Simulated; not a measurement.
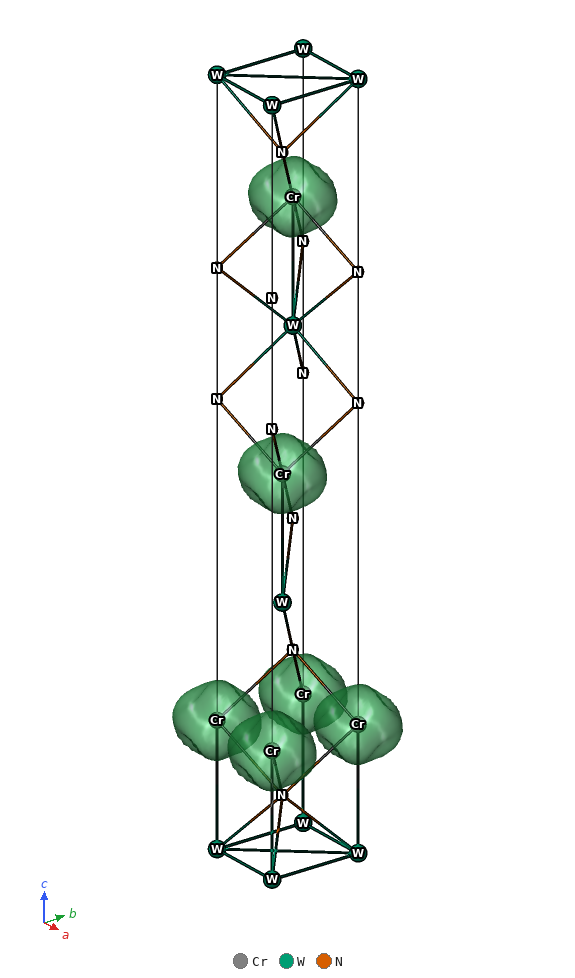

*CrWN$_{2}$. Isosurfaces of the magnetisation density (up minus down) at +0.15 (green) and −0.15 e/Å³ (red), seen slightly off an axis. Sticks mark near contacts.*

Space group R3m; a cell that goes back to a database of computed crystals (as listed there, or changed since), not necessarily the ambient phase; spin-polarised.

Method: DFT, PBE, PAW with the program's default frozen-core files, scalar-relativistic.

Core electrons are frozen (PAW), and the valence fields are smoothed inside the atomic spheres.

Describe the spin distribution.

Answer. The largest spin moments sit on Cr: +1.5 μB (×3) in one cell of 12 atoms: parallel main moments, as the calculation's own cell holds one site of this kind. The cell of the calculation (4 atoms) carries 1.8 μB of net spin moment. Only one sign reaches the isovalue.

Cost: a run of the calculation behind this (4 atoms in its input) took 3.7 min of wall time on 2 threads of Arm Neoverse V1, with a peak memory of 1.2 GiB. The host was shared, so the time is rough. The program was a development build.
